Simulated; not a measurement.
A series of calculations on Ir

**1. Relaxation**

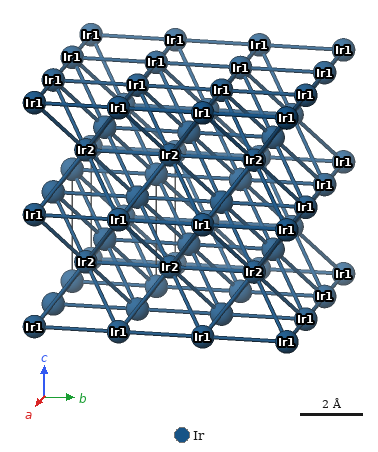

Starting structure of solid Ir (set up in I4/mmm). Style: ball-and-stick. Shown: the cell of the calculation, repeated 3 × 3 × 2 with one cell outlined, slightly off an axis.

Case: biaxial strain in the a-b plane of +3.0 %; c and atoms relaxed.

All numbers below come from DFT PBE, scalar-relativistic, plane waves, PAW.

Input file:
```yaml
crystal:
  lattice:
    - [1.9933860993, 1.9933860993, 0.0]
    - [-1.9933860993, 1.9933860993, 0.0]
    - [0.0, 0.0, 3.8009808728]
  atoms:
    - { symbol: Ir, position: [0.0, 0.0, 0.0] }
    - { symbol: Ir, position: [0.5, 0.5, 0.5] }
basis:
  ecutwfc: 420
kpoints:
  mp_grid: { grid: [18, 18, 14] }
hamiltonian:
  xc: pbe
scf:
  occupations: { method: gaussian, width: 0.1 }
output:
  forces: true
  stress: true
  eigenvalues: true
relax:
  adjacent_minimum: "off"
  f_tol: 0.008
  max_steps: 40
  cell: { stress_tol: 0.015, fix: [a, b, gamma] }
```

Run as
```bash
dft run input.yaml --threads 1 --pin off --max-ram 2560MiB --backend cpu --events-out ev --progress --plain --runs-dir out
```

Q: What does the optimiser find from here?

A: No atom moves by more than 0.005 Å relative to the cell. The drawn cell changes as follows: a = b unchanged at 2.819 Å, c 3.801 → 3.781 Å (−0.5 %); the volume changes by −0.5 %. Among the contacts that change: Ir1–Ir2 2.754 → 2.747 Å. The space group stays I4/mmm (No. 139). The energy falls by 0.7 meV per atom in 2 accepted moves (4 points after the start). All forces vanish by symmetry, so only the cell relaxes. The pressure goes from −12.40 to −10.83 GPa. The line search rejected the trial step at point 1 of the run, counted from 0. At 1 point the geometry stayed and the basis and grid were re-selected for the new cell (energy shift of less than 0.05 meV per atom at most each time). The run took 51 s on 1 thread of AMD EPYC 7R43 64-Core Processor (Zen 3) (shared host), peak memory 0.57 GiB.

History of the run:

```csv
step,"E − E(0), meV/atom","pressure, GPa","volume, Å³/atom",note
0,0.00,-12.40,15.104,
1,1.53,-7.80,14.883,rejected
2,-0.69,-10.88,15.028,
3,-0.69,-10.83,15.026,
4,-0.65,-10.83,15.026,"same geometry, new basis"
```

**2. Relaxation**

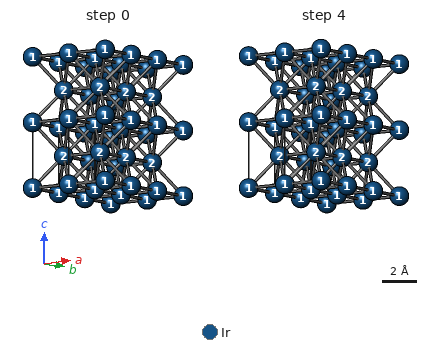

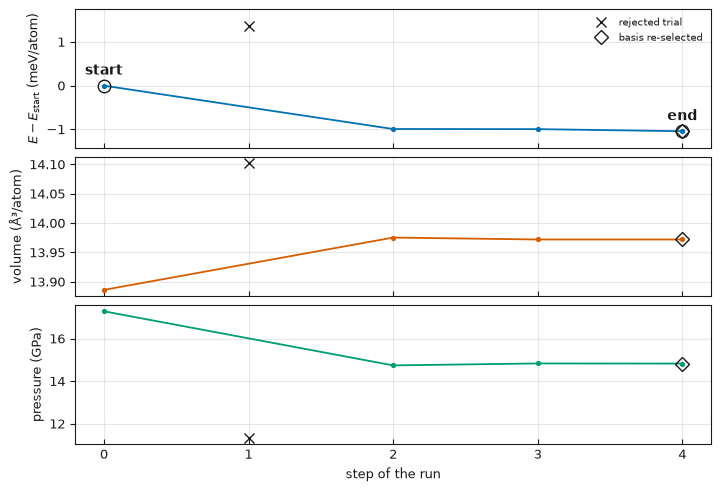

First and last geometry of a relaxation of solid Ir (set up in I4/mmm), with the history of the run. The picture is a ball-and-stick view of the cell of the calculation, repeated 2 × 3 × 2 with one cell outlined, seen from a free direction.

Case: biaxial strain in the a-b plane of -3.0 %; c and atoms relaxed.

Theory: DFT PBE, scalar-relativistic, plane waves, PAW. Settings: plane-wave cutoff 420 eV; k-point mesh 18 × 18 × 14; occupations gaussian; smearing width 0.1 eV; no spin polarisation; cell relaxed at fixed a, b, gamma; force threshold 0.008 eV/Å; at most 40 steps.

Q: Read the history and describe the run.

A: It converged. The energy falls by 1.0 meV per atom in 2 accepted moves (4 points after the start). All forces vanish by symmetry, so only the cell relaxes. Pressure: 17.28 GPa at the start and 14.83 GPa at the end. The line search rejected the trial step at point 1 of the run, counted from 0. The SCF was repeated once at an unchanged geometry on a basis and grid sized afresh for the cell, which shifted the energy by less than 0.05 meV per atom at most. The atoms keep their places relative to the cell (all moves are under 0.005 Å). The drawn cell changes as follows: a = b unchanged at 2.655 Å, c 3.940 → 3.965 Å (+0.6 %); the volume changes by +0.6 %. Near-neighbour distances that change, for instance: Ir1–Ir2 2.721 → 2.730 Å. The space group stays I4/mmm (No. 139).

**3. Series**

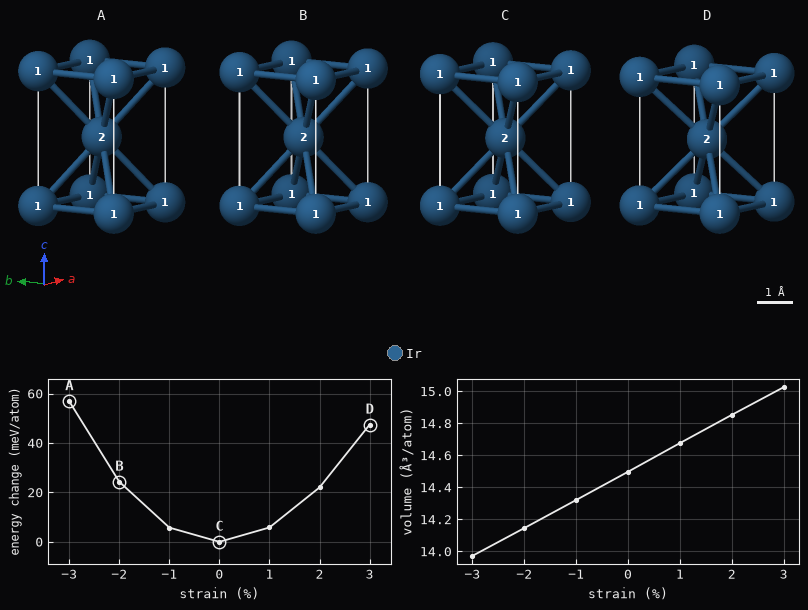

Members of a series of calculations on crystalline Ir (set up in Fm-3m), marked on the first curve. A ball-and-stick model of the cell of the calculation, seen from a free direction.

Computed with DFT PBE, scalar-relativistic, plane waves, PAW. (plane-wave cutoff 420 eV; k-point mesh 18 × 18 × 14; occupations gaussian; smearing width 0.1 eV; no spin polarisation)

> Describe the series.

Biaxial strain in the a–b plane, c and atoms relaxed. A (strain −3.0 %): energy change 56.9 meV/atom, volume 13.97 Å³ per atom. B (strain −2.0 %): energy change 24.3 meV/atom, volume 14.15 Å³ per atom. C (strain 0.0 %): energy change 0.0 meV/atom, volume 14.50 Å³ per atom. D (strain 3.0 %): energy change 47.4 meV/atom, volume 15.03 Å³ per atom. The rest compares A with D. Cell: a = b 2.655 → 2.819 Å (+6.2 %), c 3.965 → 3.781 Å (−4.6 %). Volume +7.5 %. Near-neighbour distances before and after: Ir–Ir 2.655 → 2.819 Å, Ir–Ir 2.730 → 2.747 Å.
